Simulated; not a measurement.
## VIr$_{3}$: a changed input and its effect

System: VIr$_{3}$ (Pm-3m, 4 atoms in the cell).
Method of the first run: DFT PBEsol, scalar-relativistic, plane waves, PAW, spin-polarised.

The structure derives from an entry of the Crystallography Open Database. Text and figures count atoms from 1; the logs count them from 0 in places.

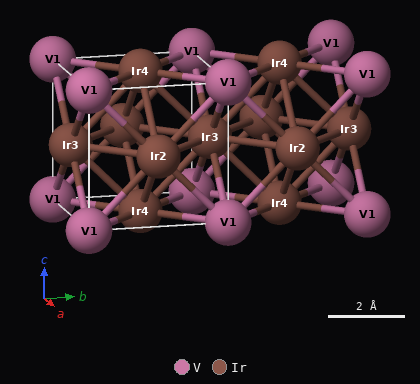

Figure 1. The input geometry (ball-and-stick view of the cell of the calculation, repeated 1 × 2 × 1, seen slightly off an axis; atoms are numbered from 1 in the order of the input). Near neighbours in the crystal (not all of them lie inside the picture): V has 12 Ir at 2.70 Å; Ir has 8 Ir at 2.70 Å and 4 V at 2.70 Å.

## Input, the first run
```yaml
crystal:
  lattice:
    - [3.812, 0.0, 0.0]
    - [0.0, 3.812, 0.0]
    - [0.0, 0.0, 3.812]
  atoms:
    - { symbol: V, position: [0.0, 0.0, 0.0] }
    - { symbol: Ir, position: [0.0, 0.5, 0.5] }
    - { symbol: Ir, position: [0.5, 0.0, 0.5] }
    - { symbol: Ir, position: [0.5, 0.5, 0.0] }
magnetization:
  spin_polarized: true
basis:
  ecutwfc: 420
  fft_grid_basis: typed
kpoints:
  mp_grid: { grid: [10, 10, 10] }
hamiltonian:
  xc: pbesol
scf:
  occupations: { method: gaussian, width: 0.05 }
output:
  forces: true
  stress: true
  eigenvalues: true
  bader: true
  write_density: true
  volumetric_format: npy
  populations: true
```

Command:
```bash
dft run input.yaml --threads 2 --pin off --max-ram 4096MiB --backend cpu --events-out ev --progress --plain --runs-dir out
```

Hardware: 2 threads of Arm Neoverse V1, 24 GiB of memory available, shared host.

## Output, shortened to warnings, some set-up lines, iterations and results (the first run)
```
Basis set: ecut = 420 eV, 1045 PW (Γ), exchange–correlation on 54×54×54 points (8 copies of the dense FFT grid, shifted against one another)
Symmetry: 48 space group operations
k-points: 56 of 1000
Initial density: superposition of atomic densities (chi_scale 0.1, normalization cell, long waves kept (reshape's long-wave potential 0.00 eV rms))
[...]
SCF iter   1: F=—  HF=-38287.937620 eV  |F-HF|=—  |Δ(HF+E_count)|=         —  Δρ=1.23e-1 (↑1.23e-1 ↓1.23e-1)  dr2=5.96e1  dr2_m=0.00e0  M=0.000 μB ∫|m|=0.000 μB  β_m=0.30  …
SCF iter   2: F=—  HF=-38286.470592 eV  |F-HF|=—  |Δ(HF+E_count)|=    1.47e0  Δρ=7.76e-2 (↑7.76e-2 ↓7.76e-2)  dr2=1.52e1  dr2_m=0.00e0  M=0.000 μB ∫|m|=0.000 μB  β_m=0.25  …
SCF iter   3: F=—  HF=-38284.876386 eV  |F-HF|=—  |Δ(HF+E_count)|=    1.59e0  Δρ=3.78e-2 (↑3.78e-2 ↓3.78e-2)  dr2=2.78e0  dr2_m=0.00e0  M=0.000 μB ∫|m|=0.000 μB  β_m=0.30  …
SCF iter   4: F=—  HF=-38285.036771 eV  |F-HF|=—  |Δ(HF+E_count)|=   1.60e-1  Δρ=6.06e-2 (↑6.06e-2 ↓6.06e-2)  dr2=1.42e1  dr2_m=0.00e0  M=0.000 μB ∫|m|=0.000 μB  β_m=0.52  …
SCF iter   5: F=—  HF=-38278.827421 eV  |F-HF|=—  |Δ(HF+E_count)|=    6.21e0  Δρ=1.43e-1 (↑1.43e-1 ↓8.44e-2)  dr2=8.28e0  dr2_m=5.72e0  M=6.355 μB ∫|m|=6.355 μB  ethr=3.10e-3 …
[... 8 lines ...]
SCF iter  14: F=—  HF=-38284.356180 eV  |F-HF|=—  |Δ(HF+E_count)|=   1.40e-4  Δρ=8.20e-4 (↑8.20e-4 ↓8.20e-4)  dr2=2.25e-3  dr2_m=0.00e0  M=0.000 μB ∫|m|=0.000 μB  β_m=0.86  …
SCF iter  15: F=—  HF=-38284.356031 eV  |F-HF|=—  |Δ(HF+E_count)|=   1.49e-4  Δρ=1.13e-4 (↑1.13e-4 ↓1.13e-4)  dr2=4.41e-5  dr2_m=0.00e0  M=0.000 μB ∫|m|=0.000 μB  β_m=0.93  …
SCF iter  16: F=—  HF=-38284.356028 eV  |F-HF|=—  |Δ(HF+E_count)|=   2.23e-6  Δρ=8.91e-6 (↑8.91e-6 ↓8.91e-6)  dr2=3.23e-7  dr2_m=0.00e0  M=0.000 μB ∫|m|=0.000 μB  β_m=0.94  …
SCF iter  17: F=-38284.356028 eV  HF=-38284.356028 eV  |F-HF|=5.15e-9  |Δ(HF+E_count)|=   1.72e-8  Δρ=1.62e-6 (↑1.62e-6 ↓1.62e-6)  dr2=6.32e-9  dr2_m=0.00e0  M=0.000 μB …
SCF 1 converged in 17 iterations: F = -38284.356028 eV  dr2 = 6.32e-9
SCF converged after 17 iterations
Magnetization: 0.0000 μB (32.0000 up, 32.0000 down)
Absolute magnetization: 0.0000 μB (∫|ρ↑−ρ↓|)
Spin contamination: 0.0000 ħ² per cell (⟨S²⟩ above its minimum at these occupations)
Per-site moments (μB) at R_I (Å): [(0.0, 1.1118900580767865), (0.0, 1.1118900580767865), (0.0, 1.1118900580767865), (0.0, 1.1118900580767865)]
Free energy (F): -38284.356028 eV
Harris-Foulkes:  -38284.356028 eV  (|F-HF|=5.15e-9)
Internal energy: -38284.353743 eV  (E = F + TS)
E sigma→0 (E₀):  -38284.354885 eV
Entropy (-TS):   -0.002286 eV (-0.571 meV/atom)
Fermi energy:    23.643265 eV
--- Per-component energies (eV) ---
  E_band       = -412.566423
  E_kinetic    = 2204.383818
  E_local      = -4108.045802  (includes V_loc(G=0)·N_el)
  E_nonlocal   = 180.858812
  E_hartree    = 1636.981758
  E_xc         = -930.125839
  E_vxc        = -1065.466716  (∫ρ·V_xc dr)
  E_paw        = -28350.872188  (= ΣΔE_a)
  E_vpaw       = -898.260309  (= ΣTr[D̂ρ^β])
  E_aug_tail   = 0.000417  (compensation charges beyond the density's cutoff)
  E_ewald      = -8918.480253
  E_core_change = 0.945533  (= ΣΔE_core)
  E_smearing   = -0.002286  (= −TS)
  E_closure    = -0.000000  (closes the sum)
  Σ components = -38284.356028   (vs F -38284.356028, Δ=0.00e0)
--- Forces (eV/Å), atoms counted from 1 ---
  atom   1  V      0.00000000     0.00000000    -0.00000000
  atom   2  Ir     0.00000000    -0.00000000     0.00000000
  atom   3  Ir     0.00000000    -0.00000000     0.00000000
  atom   4  Ir     0.00000000    -0.00000000     0.00000000
  max |Σ_I F_I| component: 9.99e-29 eV/Å
--- Stress (GPa, compression-positive) ---
       -4.825886       0.000000       0.000000
       -0.000000      -4.825886       0.000000
        0.000000       0.000000      -4.825886
  P = ⅓ Tr σ = -4.8259 GPa (-48.259 kbar)
--- Löwdin populations: 4 sites ---
  site symbol       q [e]    m [muB]
     0      V     12.7632     0.0000
     1     Ir     16.8248     0.0000
     2     Ir     16.8248     0.0000
     3     Ir     16.8248     0.0000
  spilling = 0.011912 (of n_electrons = 64.000000)
--- Bader charges: 4 sites ---
  site symbol  charge [e]  shift [e]    m [muB]
     0      V      1.3009     0.0042     0.0000
     1     Ir     -0.4336     0.0014     0.0000
     2     Ir     -0.4336     0.0014     0.0000
     3     Ir     -0.4336     0.0014     0.0000
  estimated error of the sums over rays = 3.6e-4 e
```

For the second run the input was changed thus:
```diff
-    - { symbol: V, position: [0.0, 0.0, 0.0] }
+    - { symbol: V, position: [0.0, 0.0, 0.0], spin: 2.0 }
-  xc: pbesol
+  xc: pbe
+  elf: true
```

How does the second run compare with the first run?

The total energies belong to different methods, so their difference says nothing on which is more stable or more accurate. The pressure goes from −4.83 to 5.79 GPa. The functional changes from PBEsol to PBE. The SCF takes 12 iterations against 17.

## Output, shortened to warnings, some set-up lines, iterations and results (the second run)
```
WARN: the starting moments were not kept: the SCF closed with an absolute magnetisation of 2.8e-6 μB, where they sum to 2 μB in size (1 site). That is at most 0.1 of that sum. Measured as dr2_m measures the in/out step, that magnetisation stands 2.4e-12 eV from none, at or under the dr2_threshold of 1.0e-7 eV: it is no larger than a step whose dr2_m would equal this threshold. The system may hold …
Basis set: ecut = 420 eV, 1045 PW (Γ), exchange–correlation on 54×54×54 points (8 copies of the dense FFT grid, shifted against one another)
Symmetry: 48 space group operations
k-points: 56 of 1000
Initial density: superposition of atomic densities (chi_scale 0.1, normalization cell, long waves kept (reshape's long-wave potential 0.00 eV rms))
[...]
SCF iter   1: F=—  HF=-38721.579563 eV  |F-HF|=—  |Δ(HF+E_count)|=         —  Δρ=7.68e-2 (↑7.68e-2 ↓6.54e-2)  dr2=2.95e0  dr2_m=1.91e0  M=0.156 μB ∫|m|=0.487 μB  β_m=0.30  …
SCF iter   2: F=—  HF=-38720.759433 eV  |F-HF|=—  |Δ(HF+E_count)|=   8.20e-1  Δρ=5.13e-2 (↑5.13e-2 ↓4.90e-2)  dr2=1.53e0  dr2_m=9.58e-1  M=0.136 μB ∫|m|=0.468 μB  β_m=0.64  …
SCF iter   3: F=—  HF=-38720.285894 eV  |F-HF|=—  |Δ(HF+E_count)|=   4.74e-1  Δρ=9.05e-3 (↑9.05e-3 ↓8.14e-3)  dr2=5.18e-2  dr2_m=2.70e-2  M=0.042 μB ∫|m|=0.209 μB  β_m=0.72  …
SCF iter   4: F=—  HF=-38720.268517 eV  |F-HF|=—  |Δ(HF+E_count)|=   1.74e-2  Δρ=3.73e-3 (↑3.73e-3 ↓2.53e-3)  dr2=7.93e-3  dr2_m=3.38e-3  M=0.016 μB ∫|m|=0.101 μB  β_m=0.86  …
SCF iter   5: F=—  HF=-38720.273749 eV  |F-HF|=—  |Δ(HF+E_count)|=   5.23e-3  Δρ=2.42e-3 (↑2.42e-3 ↓9.82e-4)  dr2=8.08e-3  dr2_m=2.98e-4  M=0.004 μB ∫|m|=0.032 μB  β_m=0.93  …
SCF iter   6: F=—  HF=-38720.274166 eV  |F-HF|=—  |Δ(HF+E_count)|=   4.17e-4  Δρ=1.08e-3 (↑6.54e-4 ↓1.08e-3)  dr2=1.85e-4  dr2_m=3.50e-4  M=0.004 μB ∫|m|=0.023 μB  β_m=0.96  …
SCF iter   7: F=—  HF=-38720.274327 eV  |F-HF|=—  |Δ(HF+E_count)|=   1.61e-4  Δρ=4.92e-4 (↑2.03e-4 ↓4.92e-4)  dr2=3.55e-4  dr2_m=1.12e-5  M=0.001 μB ∫|m|=0.006 μB  β_m=0.98  …
SCF iter   8: F=—  HF=-38720.274370 eV  |F-HF|=—  |Δ(HF+E_count)|=   4.34e-5  Δρ=1.11e-4 (↑6.71e-5 ↓1.11e-4)  dr2=1.85e-6  dr2_m=3.75e-6  M=0.000 μB ∫|m|=0.003 μB  β_m=0.99  …
SCF iter   9: F=—  HF=-38720.274372 eV  |F-HF|=—  |Δ(HF+E_count)|=   2.19e-6  Δρ=3.01e-5 (↑3.01e-5 ↓2.51e-5)  dr2=2.64e-6  dr2_m=4.66e-9  M=0.000 μB ∫|m|=0.000 μB  β_m=1.00  …
SCF iter  10: F=—  HF=-38720.274372 eV  |F-HF|=—  |Δ(HF+E_count)|=   4.57e-8  Δρ=4.90e-6 (↑4.90e-6 ↓2.16e-6)  dr2=4.31e-8  dr2_m=1.19e-9  M=0.000 μB ∫|m|=0.000 μB  β_m=1.00  …
SCF iter  11: F=—  HF=-38720.274372 eV  |F-HF|=—  |Δ(HF+E_count)|=  4.22e-10  Δρ=1.50e-6 (↑1.50e-6 ↓9.31e-7)  dr2=5.24e-9  dr2_m=4.65e-11  M=0.000 μB ∫|m|=0.000 μB  β_m=1.00  …
SCF iter  12: F=-38720.274372 eV  HF=-38720.274372 eV  |F-HF|=1.81e-9  |Δ(HF+E_count)|=  1.02e-10  Δρ=7.52e-7 (↑7.52e-7 ↓6.82e-7)  dr2=1.92e-9  dr2_m=7.05e-13  M=0.000 μB …
SCF 1 converged in 12 iterations: F = -38720.274372 eV  dr2 = 1.92e-9
WARN: the starting moments were not kept: the SCF closed with an absolute magnetisation of 2.8e-6 μB, where they sum to 2 μB in size (1 site). That is at most 0.1 of that sum. Measured as dr2_m measures the in/out step, that magnetisation stands 2.4e-12 eV from none, at or under the dr2_threshold …
SCF converged after 12 iterations
Magnetization: 0.0000 μB (32.0000 up, 32.0000 down)
Absolute magnetization: 0.0000 μB (∫|ρ↑−ρ↓|, with the PAW one-centre terms)
Spin contamination: 0.0000 ħ² per cell (⟨S²⟩ above its minimum at these occupations)
Per-site moments (μB) at R_I (Å): [(1.615764921961988e-6, 1.1118900580767865), (-3.392400941862547e-7, 1.1118900580767865), (-3.392400939296058e-7, 1.1118900580767865), (-3.3924009417639825e-7, 1.1118900580767865)]
Free energy (F): -38720.274372 eV
Harris-Foulkes:  -38720.274372 eV  (|F-HF|=1.81e-9)
Internal energy: -38720.272093 eV  (E = F + TS)
E sigma→0 (E₀):  -38720.273232 eV
Entropy (-TS):   -0.002280 eV (-0.570 meV/atom)
Fermi energy:    23.817021 eV
--- Per-component energies (eV) ---
  E_band       = -402.738536
  E_kinetic    = 2205.753281
  E_local      = -4100.155232  (includes V_loc(G=0)·N_el)
  E_nonlocal   = 169.781173
  E_hartree    = 1640.657990
  E_xc         = -936.294580
  E_vxc        = -1068.287590  (∫ρ·V_xc dr)
[...]
```

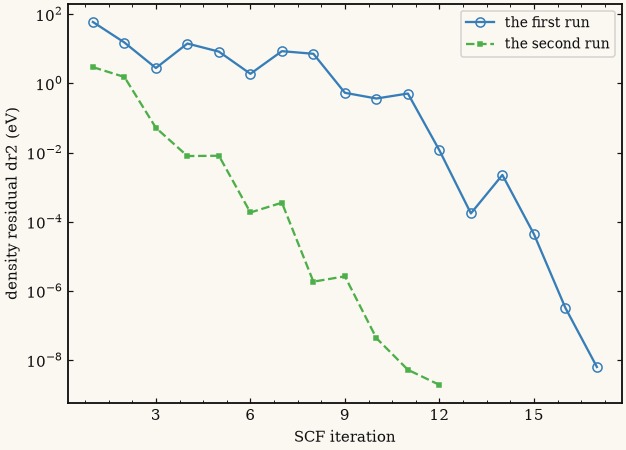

Figure 2. Convergence of the two runs: density residual dr2 against the SCF iteration. The first run takes 17 iterations in all, and the second run takes 12.

## The two runs side by side

| quantity | the first run | the second run |
| --- | --- | --- |
| outcome | converged | converged |
| free energy per atom (eV) | −9571.0890 | −9680.0686 |
| energy per atom, smearing taken to zero (eV) | −9571.0887 | −9680.0683 |
| gap on the mesh (eV) | 0.00 | 0.00 |
| net moment of the cell (μB) | 0.00 | 0.00 |
| absolute moment of the cell (μB) | 0.00 | 0.00 |
| pressure (GPa) | −4.83 | 5.79 |
| largest force (eV/Å) | 0.000 | 0.000 |
| SCF iterations | 17 | 12 |
| irreducible k-points | 56 | 56 |
| plane waves at Γ | 1045 | 1045 |
| wall time (shared host) | 22 s | 23 s |

For both runs: Spin–orbit coupling is left out, which matters for Ir. For the first run: Warnings: spin is on but no starting moments are given; the state was not tested for a lower one. For the second run: Warnings: some starting moments were not kept. The cell is under a pressure of 5.8 GPa at this level, so it is not at its equilibrium volume.
